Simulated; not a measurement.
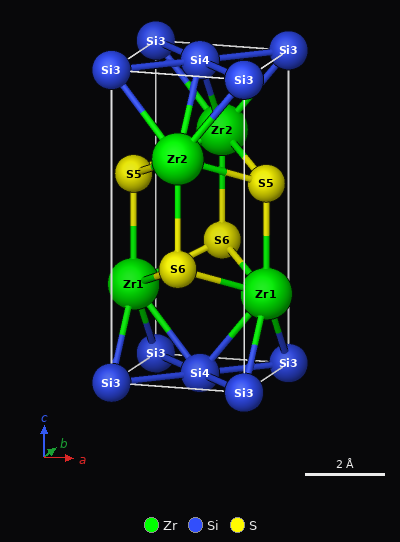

The structure as given in the input (ball-and-stick view of the cell of the calculation, seen slightly off an axis; atoms are numbered from 1 in the order of the input). Near neighbours in the crystal (not all of them lie inside the picture): Zr has 5 S at 2.66 to 2.87 Å and 4 Si at 2.82 Å; Si has 4 Si at 2.51 Å and 4 Zr at 2.82 Å; S has 5 Zr at 2.66 to 2.87 Å.

# Run report: ZrSiS, geometry relaxation (part 1 of 2)

The run: geometry relaxation of ZrSiS (P4/nmm, 6 atoms in the cell). Method and program: DFT PBE, scalar-relativistic, plane waves, PAW, no spin polarisation.

The structure derives from an entry of the Crystallography Open Database. Figures and captions count atoms from 1; the log counts them from 0 in places.

**The input**
```yaml
crystal:
  lattice:
    - [3.5522408865, 0.0, 0.0]
    - [0.0, 3.5522408865, 0.0]
    - [0.0, 0.0, 8.144855377]
  atoms:
    - { symbol: Zr, position: [0.0, 0.5, 0.2689727704] }
    - { symbol: Zr, position: [0.5, 0.0, 0.7310272296] }
    - { symbol: Si, position: [0.0, 0.0, 0.0] }
    - { symbol: Si, position: [0.5, 0.5, 0.0] }
    - { symbol: S, position: [0.0, 0.5, 0.6218853831] }
    - { symbol: S, position: [0.5, 0.0, 0.3781146169] }
basis:
  ecutwfc: 420
kpoints:
  mp_grid: { grid: [12, 12, 6] }
hamiltonian:
  xc: pbe
scf:
  occupations: { method: fermi_dirac, width: 0.15 }
output:
  forces: true
  stress: true
  eigenvalues: true
relax:
  adjacent_minimum: "off"
  f_tol: 0.001
  max_steps: 60
  cell: { stress_tol: 0.01 }
```

Machine: 8 threads of Arm Neoverse V1, 24 GiB of memory available, shared host.

Command:
```bash
dft run input.yaml --threads 8 --pin off --max-ram 22528MiB --backend cpu --events-out ev --progress --plain --runs-dir out
```

**What the program printed**
```
band count auto-derived: 29 (N_el = 44.0; filled up to band 22; 28 by the electrons, moments and atoms)
Engine: dft, aarch64-unknown-linux-gnu
Pseudopotentials: kind: paw
Pseudopotential: Zr, paw, valence charge 12, recommended cutoff 420 eV (normal), Zr.paw
Pseudopotential: Si, paw, valence charge 4, recommended cutoff 420 eV (normal), Si.paw
Pseudopotential: S, paw, valence charge 6, recommended cutoff 420 eV (normal), S.paw
Functional definition: PBE
  parameter kappa = 0.804
  parameter beta = 0.06672455060314922
  exchange = pbe_x(kappa = kappa, mu = beta*pi^2/3)
  correlation = pbe_c(beta = beta)
Crystal: 6 atoms, lattice volume = 102.775 Å³
Basis set: ecut = 420 eV, 1975 PW (Γ), exchange–correlation on 48×48×120 points (8 copies of the dense FFT grid, shifted against one another)
Bands: 29, of which v1, the nominal top of the filled ones, is band 22 counted from 1 (21 counted from 0)
Symmetry: 16 space group operations
Space group: P4/nmm (ITA 129), of the structure as read, at distance tolerance 4.7e-5 Å
k-points: 112 of 864
Non-local potential: Zr, projectors of the file, l = 0: 3, l = 1: 2, l = 2: 2, l = 3: 2
Non-local potential: Si, projectors of the file, l = 0: 2, l = 1: 2, l = 2: 2
Non-local potential: S, projectors of the file, l = 0: 2, l = 1: 2, l = 2: 2
PAW form: soft (Blöchl's): semilocal exchange-correlation on the pseudo side does not see the compensation charge
PAW one-centre angular grid: Zr, 590 points (default); XC on 64 Gauss nodes
PAW one-centre angular grid: Si, 110 points (default); XC on 64 Gauss nodes
PAW one-centre angular grid: S, 110 points (default); XC on 64 Gauss nodes
Initial density: superposition of atomic densities (neutral atoms: chi_scale 0, normalization atom), corrected by the library's trained network
Initial wavefunctions: pseudopotential atomic-orbital guess
Functional: x = pbe(κ = 0.804, μ = 0.2195149727645171), c = pbe(β = 0.06672455060314922)
SCF iter   1: F=—  HF=-11450.840933 eV  |F-HF|=—  |Δ(HF+E_count)|=         —  Δρ=3.68e-3  dr2=1.75e-2  ethr=1.77e-3  ⟨swp⟩=5.7  Hψ=14976  notcnv=0
preconditioner: auto → Kerker (q_TF=auto, 2.369 Å⁻¹)  [metal: Δε(μ)=0.080 eV  Ē_g=7.767 eV  σ=0.150 eV  W_gap=0.13  n_scr=26 (ndim 8)  ℏωp=19.4 eV  f_vac=0.000  D(μ)=1.11/eV (n_scr^D=2)]
SCF iter   2: F=—  HF=-11450.842552 eV  |F-HF|=—  |Δ(HF+E_count)|=   1.62e-3  Δρ=2.00e-3  dr2=4.18e-3  ethr=3.99e-5  ⟨swp⟩=1.1  Hψ=4153  notcnv=0
SCF iter   3: F=—  HF=-11450.844363 eV  |F-HF|=—  |Δ(HF+E_count)|=   1.81e-3  Δρ=4.11e-4  dr2=4.36e-4  ethr=9.50e-6  ⟨swp⟩=2.8  Hψ=4742  notcnv=0
SCF iter   4: F=—  HF=-11450.844373 eV  |F-HF|=—  |Δ(HF+E_count)|=   1.07e-5  Δρ=1.11e-4  dr2=3.57e-5  ethr=9.92e-7  ⟨swp⟩=2.8  Hψ=4850  notcnv=0
SCF iter   5: F=—  HF=-11450.844516 eV  |F-HF|=—  |Δ(HF+E_count)|=   1.42e-4  Δρ=2.47e-5  dr2=2.33e-6  ethr=8.12e-8  ⟨swp⟩=2.7  Hψ=5326  notcnv=0
SCF iter   6: F=-11450.844516 eV  HF=-11450.844516 eV  |F-HF|=1.05e-8  |Δ(HF+E_count)|=   2.02e-7  Δρ=7.44e-6  dr2=8.74e-8  ethr=2.27e-10  ⟨swp⟩=4.4  Hψ=15352  notcnv=0
SCF 1 converged in 6 iterations: F = -11450.844516 eV  dr2 = 8.74e-8
  greatest PAW one-centre occupation: 0.996 electrons in one spin orbital (limit 2), on the Zr atom at site 1 (counted from 0), in its partial waves of l = 0
relax step   1: F+E_penalty+E_count = -11450.84451565 eV  Δ(F+E_penalty+E_count) = +0.000e0 eV  max|allowed force component| = 2.389e-2 eV/Å  Δτ_max = 0.0000 Å  P = +0.056 GPa  Ω = 102.775 Å³  (6 SCF iters, dr2 threshold 1.00e-7 eV, accepted)
Crystal: 6 atoms, lattice volume = 102.830 Å³
Initial density: handed on by an earlier stage of this run
Initial wavefunctions: those handed on with the density
iter 1 solved again at ethr=2.61e-6 eV; its pass at ethr=3.10e-3 eV (dr2=1.15e-3 eV) is discarded
SCF iter   1: F=—  HF=-11450.844522 eV  |F-HF|=—  |Δ(HF+E_count)|=         —  Δρ=4.07e-4  dr2=1.15e-3  ethr=2.61e-6  ⟨swp⟩=1.2  Hψ=13957  notcnv=0
preconditioner: auto → Kerker (q_TF=auto, 2.368 Å⁻¹)  [metal: Δε(μ)=0.073 eV  Ē_g=7.785 eV  σ=0.150 eV  W_gap=0.12  n_scr=26 (ndim 8)  ℏωp=19.4 eV  f_vac=0.000  D(μ)=1.10/eV (n_scr^D=2)]
SCF iter   2: F=—  HF=-11450.844425 eV  |F-HF|=—  |Δ(HF+E_count)|=   9.72e-5  Δρ=2.32e-4  dr2=4.77e-4  ethr=2.60e-6  ⟨swp⟩=1.0  Hψ=3249  notcnv=0
SCF iter   3: F=—  HF=-11450.844353 eV  |F-HF|=—  |Δ(HF+E_count)|=   7.16e-5  Δρ=6.36e-5  dr2=1.51e-5  ethr=1.08e-6  ⟨swp⟩=2.1  Hψ=3851  notcnv=0
SCF iter   4: F=—  HF=-11450.844494 eV  |F-HF|=—  |Δ(HF+E_count)|=   1.41e-4  Δρ=1.64e-5  dr2=6.20e-7  ethr=3.43e-8  ⟨swp⟩=2.2  Hψ=4446  notcnv=0
SCF iter   5: F=-11450.844494 eV  HF=-11450.844494 eV  |F-HF|=7.91e-9  |Δ(HF+E_count)|=   3.34e-8  Δρ=4.18e-6  dr2=2.11e-8  ethr=8.11e-11  ⟨swp⟩=3.6  Hψ=14084  notcnv=0
SCF 2 converged in 5 iterations: F = -11450.844494 eV  dr2 = 2.11e-8
relax step   2: F+E_penalty+E_count = -11450.84449421 eV  Δ(F+E_penalty+E_count) = +2.144e-5 eV  max|allowed force component| = 3.576e-2 eV/Å  Δτ_max = 0.0044 Å  P = -0.054 GPa  Ω = 102.830 Å³  energy of the carried Pulay correction = -7.927e-6 eV  (5 SCF iters, dr2 threshold 3.57e-8 eV, rejected (line search))
Crystal: 6 atoms, lattice volume = 102.800 Å³
iter 1 solved again at ethr=8.40e-7 eV; its pass at ethr=3.10e-3 eV (dr2=3.70e-4 eV) is discarded
SCF iter   1: F=—  HF=-11450.844499 eV  |F-HF|=—  |Δ(HF+E_count)|=         —  Δρ=2.25e-4  dr2=3.68e-4  ethr=8.40e-7  ⟨swp⟩=1.1  Hψ=13937  notcnv=0
preconditioner: auto → Kerker (q_TF=auto, 2.368 Å⁻¹)  [metal: Δε(μ)=0.069 eV  Ē_g=7.784 eV  σ=0.150 eV  W_gap=0.11  n_scr=26 (ndim 8)  ℏωp=19.4 eV  f_vac=0.000  D(μ)=1.10/eV (n_scr^D=2)]
SCF iter   2: F=—  HF=-11450.844468 eV  |F-HF|=—  |Δ(HF+E_count)|=   3.14e-5  Δρ=1.27e-4  dr2=1.52e-4  ethr=8.36e-7  ⟨swp⟩=1.0  Hψ=3249  notcnv=0
SCF iter   3: F=—  HF=-11450.844445 eV  |F-HF|=—  |Δ(HF+E_count)|=   2.22e-5  Δρ=3.48e-5  dr2=4.96e-6  ethr=3.45e-7  ⟨swp⟩=2.0  Hψ=3688  notcnv=0
SCF iter   4: F=—  HF=-11450.844590 eV  |F-HF|=—  |Δ(HF+E_count)|=   1.45e-4  Δρ=1.08e-5  dr2=2.48e-7  ethr=1.13e-8  ⟨swp⟩=2.0  Hψ=4261  notcnv=0
SCF iter   5: F=—  HF=-11450.844591 eV  |F-HF|=—  |Δ(HF+E_count)|=   9.10e-7  Δρ=3.74e-6  dr2=2.40e-8  ethr=5.63e-10  ⟨swp⟩=2.0  Hψ=4811  notcnv=0
SCF iter   6: F=—  HF=-11450.844591 eV  |F-HF|=—  |Δ(HF+E_count)|=  4.87e-10  Δρ=1.02e-6  dr2=1.26e-9  ethr=5.45e-11  ⟨swp⟩=2.0  Hψ=4422  notcnv=0
SCF iter   7: F=—  HF=-11450.844591 eV  |F-HF|=—  |Δ(HF+E_count)|=  6.78e-10  Δρ=2.37e-7  dr2=7.32e-11  ethr=2.87e-12  ⟨swp⟩=2.0  Hψ=4795  notcnv=0
SCF iter   8: F=-11450.844591 eV  HF=-11450.844591 eV  |F-HF|=1.82e-12  |Δ(HF+E_count)|=  2.73e-11  Δρ=3.18e-8  dr2=9.34e-13  ethr=1.00e-12  ⟨swp⟩=4.3  Hψ=13734  notcnv=0
SCF 3 converged in 8 iterations: F = -11450.844591 eV  dr2 = 9.34e-13
relax step   3: F+E_penalty+E_count = -11450.84459134 eV  Δ(F+E_penalty+E_count) = -7.569e-5 eV  max|allowed force component| = 2.511e-3 eV/Å  Δτ_max = 0.0021 Å  P = -0.001 GPa  Ω = 102.800 Å³  energy of the carried Pulay correction = -3.558e-6 eV  (8 SCF iters, accepted)
Crystal: 6 atoms, lattice volume = 102.792 Å³
iter 1 solved again at ethr=1.11e-8 eV; its pass at ethr=3.10e-3 eV (dr2=4.90e-6 eV) is discarded
SCF iter   1: F=—  HF=-11450.844449 eV  |F-HF|=—  |Δ(HF+E_count)|=         —  Δρ=3.86e-5  dr2=5.16e-6  ethr=1.11e-8  ⟨swp⟩=2.6  Hψ=16771  notcnv=0
preconditioner: auto → Kerker (q_TF=auto, 2.368 Å⁻¹)  [metal: Δε(μ)=0.071 eV  Ē_g=7.785 eV  σ=0.150 eV  W_gap=0.12  n_scr=26 (ndim 8)  ℏωp=19.4 eV  f_vac=0.000  D(μ)=1.10/eV (n_scr^D=2)]
SCF iter   2: F=—  HF=-11450.844594 eV  |F-HF|=—  |Δ(HF+E_count)|=   1.45e-4  Δρ=2.09e-5  dr2=1.72e-6  ethr=1.11e-8  ⟨swp⟩=1.1  Hψ=3254  notcnv=0
SCF iter   3: F=—  HF=-11450.844595 eV  |F-HF|=—  |Δ(HF+E_count)|=   4.28e-7  Δρ=4.85e-6  dr2=1.31e-7  ethr=3.91e-9  ⟨swp⟩=2.2  Hψ=4013  notcnv=0
SCF iter   4: F=—  HF=-11450.844595 eV  |F-HF|=—  |Δ(HF+E_count)|=   2.48e-8  Δρ=2.15e-6  dr2=1.82e-8  ethr=2.98e-10  ⟨swp⟩=2.1  Hψ=4091  notcnv=0
SCF iter   5: F=-11450.844595 eV  HF=-11450.844595 eV  |F-HF|=6.00e-11  |Δ(HF+E_count)|=   2.49e-9  Δρ=9.18e-7  dr2=8.72e-10  ethr=2.04e-12  ⟨swp⟩=3.1  Hψ=12856  notcnv=0
SCF 4 converged in 5 iterations: F = -11450.844595 eV  dr2 = 8.72e-10
relax step   4: F+E_penalty+E_count = -11450.84459478 eV  Δ(F+E_penalty+E_count) = -3.443e-6 eV  max|allowed force component| = 3.983e-4 eV/Å  Δτ_max = 0.0004 Å  P = +0.004 GPa  Ω = 102.792 Å³  energy of the carried Pulay correction = -2.470e-6 eV  (5 SCF iters, dr2 threshold 8.96e-10 eV, accepted)
Initial wavefunctions: pseudopotential atomic-orbital guess (no wavefunctions were taken with the density)
iter 1 solved again at ethr=2.33e-7 eV; its pass at ethr=3.10e-3 eV (dr2=1.03e-4 eV) is discarded
SCF iter   1: F=—  HF=-11450.844450 eV  |F-HF|=—  |Δ(HF+E_count)|=         —  Δρ=2.65e-6  dr2=3.76e-9  ethr=2.33e-7  ⟨swp⟩=3.0  Hψ=23102  notcnv=0
eigensolver tolerance schedule: the retry pair's looser diagonalisation over-reported the residual by 27302.92 of it (diagonalisation noise at an unbounded share of the residual, at the tolerance the schedule requests for it); recorded, not acted on — ethr = c·dr2/N_el stays at c = 1.0e-1
preconditioner: auto → Kerker (q_TF=auto, 2.368 Å⁻¹)  [metal: Δε(μ)=0.070 eV  Ē_g=7.785 eV  σ=0.150 eV  W_gap=0.12  n_scr=26 (ndim 8)  ℏωp=19.4 eV  f_vac=0.000  D(μ)=1.10/eV (n_scr^D=2)]
SCF iter   2: F=—  HF=-11450.844597 eV  |F-HF|=—  |Δ(HF+E_count)|=   1.47e-4  Δρ=1.39e-6  dr2=1.24e-9  ethr=8.55e-12  ⟨swp⟩=3.2  Hψ=8396  notcnv=0
SCF iter   3: F=—  HF=-11450.844597 eV  |F-HF|=—  |Δ(HF+E_count)|=   1.68e-9  Δρ=9.37e-7  dr2=4.86e-10  ethr=2.81e-12  ⟨swp⟩=1.0  Hψ=3248  notcnv=0
SCF iter   4: F=—  HF=-11450.844597 eV  |F-HF|=—  |Δ(HF+E_count)|=   1.40e-9  Δρ=1.96e-7  dr2=6.86e-11  ethr=1.10e-12  ⟨swp⟩=2.0  Hψ=4594  notcnv=0
SCF iter   5: F=—  HF=-11450.844597 eV  |F-HF|=—  |Δ(HF+E_count)|=  1.27e-11  Δρ=1.46e-7  dr2=3.02e-11  ethr=1.00e-12  ⟨swp⟩=1.0  Hψ=3248  notcnv=0
SCF iter   6: F=—  HF=-11450.844597 eV  |F-HF|=—  |Δ(HF+E_count)|=  5.46e-12  Δρ=7.58e-8  dr2=6.31e-12  ethr=1.00e-12  ⟨swp⟩=1.0  Hψ=3248  notcnv=0
SCF iter   7: F=-11450.844597 eV  HF=-11450.844597 eV  |F-HF|=3.64e-12  |Δ(HF+E_count)|=    0.00e0  Δρ=2.23e-8  dr2=5.02e-13  ethr=1.00e-12  ⟨swp⟩=4.2  Hψ=11048  notcnv=0
SCF 5 converged in 7 iterations: F = -11450.844597 eV  dr2 = 5.02e-13
relax step   5: F+E_penalty+E_count = -11450.84459674 eV  Δ(F+E_penalty+E_count) = -1.960e-6 eV  max|allowed force component| = 3.918e-4 eV/Å  Δτ_max = 0.0000 Å  P = +0.004 GPa  Ω = 102.792 Å³  stress off target by 6.85e-3 GPa  SCF on the basis re-selected at this cell (its energy is not comparable with the rows above)  (7 SCF iters)
```

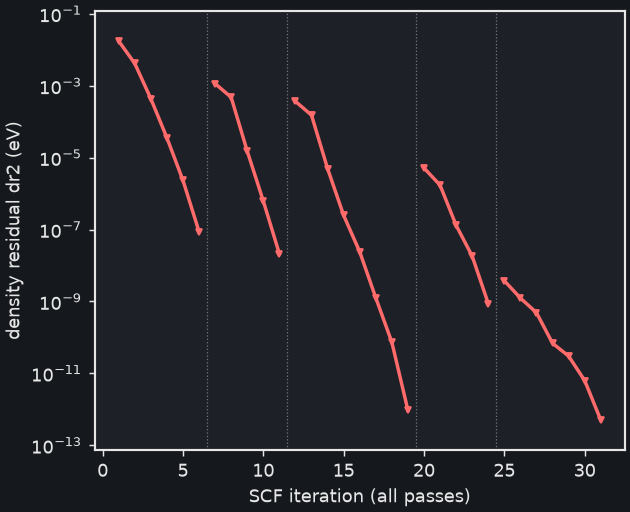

Convergence of the self-consistent field: density residual dr2 against the SCF iteration. The dotted lines part the SCF passes of the relaxation: geometry steps, rejected trials and re-solves on a re-selected basis. The 5 passes take 5 to 8 iterations each, 31 in all.

The PBE cell relaxation behind this (6 atoms in its input) needed 14 s of wall time on 8 threads of Arm Neoverse V1. The machine was shared with other jobs. The program was a development build.
